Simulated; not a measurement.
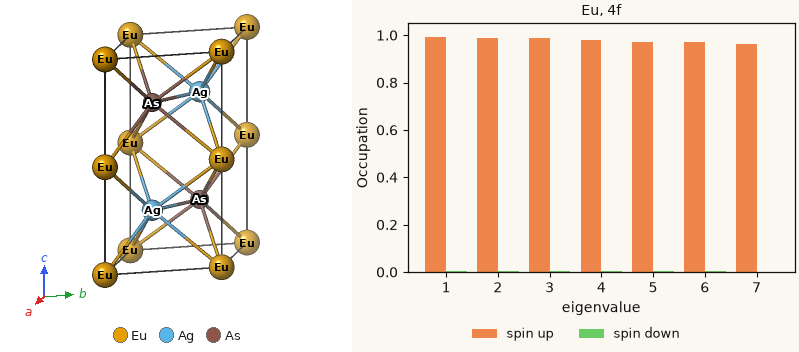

Eigenvalues of the local occupation matrix of the f shell (Löwdin-orthogonalised atomic projectors). The structure is drawn too. System: EuAgAs, space group P6_3/mmc (No. 194), 6 atoms in the cell. Method: DFT PBE, scalar-relativistic, plane waves, PAW, spin-polarised, 6×6×2 k mesh, 420 eV cutoff, Gaussian smearing of 0.1 eV.

Counting eigenvalues over 0.6 as filled, Eu has 7 filled f states (f⁷), 7 up and 0 down; the eigenvalues sum to 6.9.

The run may have settled in a state above the lowest, so this need not be the ground state. The k mesh is coarse for this system. Spin-orbit coupling is left out, which matters for Eu. Open shells can settle in several states, and this one need not be the lowest.

The PBE single point behind this (6 atoms in its input) took 7.1 s on 8 threads of Arm Neoverse V2, with a peak memory of 0.91 GiB. The host was shared, and the program was a development build.
